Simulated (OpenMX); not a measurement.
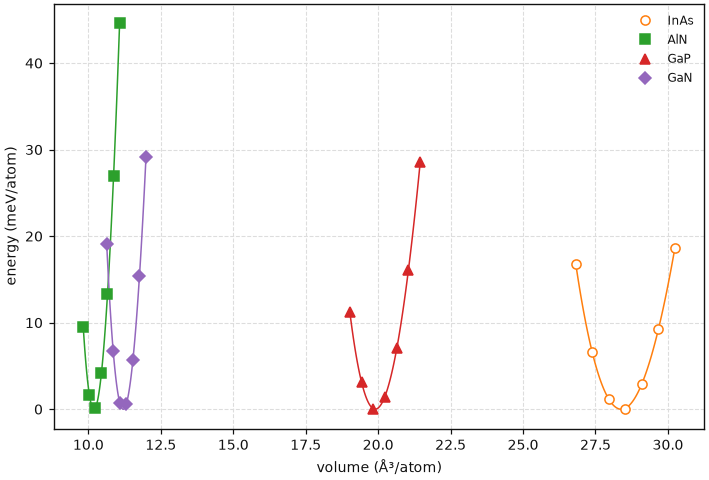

Figure. Energy against volume, with one curve for each compound, for AlN, GaN, GaP and InAs (all in space group P6_3mc (No. 186)).

Settings that differ: InAs: k mesh 7×7×5; AlN: k mesh 11×11×7; GaP: k mesh 9×9×5; GaN: k mesh 11×11×5.

The fitted equilibrium volumes, smallest first, are AlN 10.192, GaN 11.201, GaP 19.898, InAs 28.391 Å³/atom. The fitted bulk moduli, smallest first, are InAs 55.7, GaP 86.2, GaN 192.0, AlN 214.0 GPa.

Calculation (OpenMX 3.8.5): DFT in numerical atomic orbitals with pseudopotentials, no spin polarisation; energies at scaled volumes of the given cell, shape and fractions fixed, counted from the fit's minimum, third-order Birch-Murnaghan fit. Level: LDA.

occupations Fermi–Dirac; smearing width 0.05 eV; potentials OpenMX 2013 LDA set.

Note: few d functions beyond semicore (InAs, GaP, GaN); the atomic fractions, and in a volume scan the shape, are frozen while scaling, which makes layered, chain and framework solids too stiff.

Time and hardware: 28 of the runs behind this (LDA single point; inputs of 4 atoms) needed 1.7 to 5 min of wall time each (median 2.9 min), on one thread of various AMD EPYC, Arm Neoverse and Intel Xeon processors. Launch command of the longest: `openmx GaN.dat -nt 1 > GaN.std`. The hosts were shared, so the times are rough.
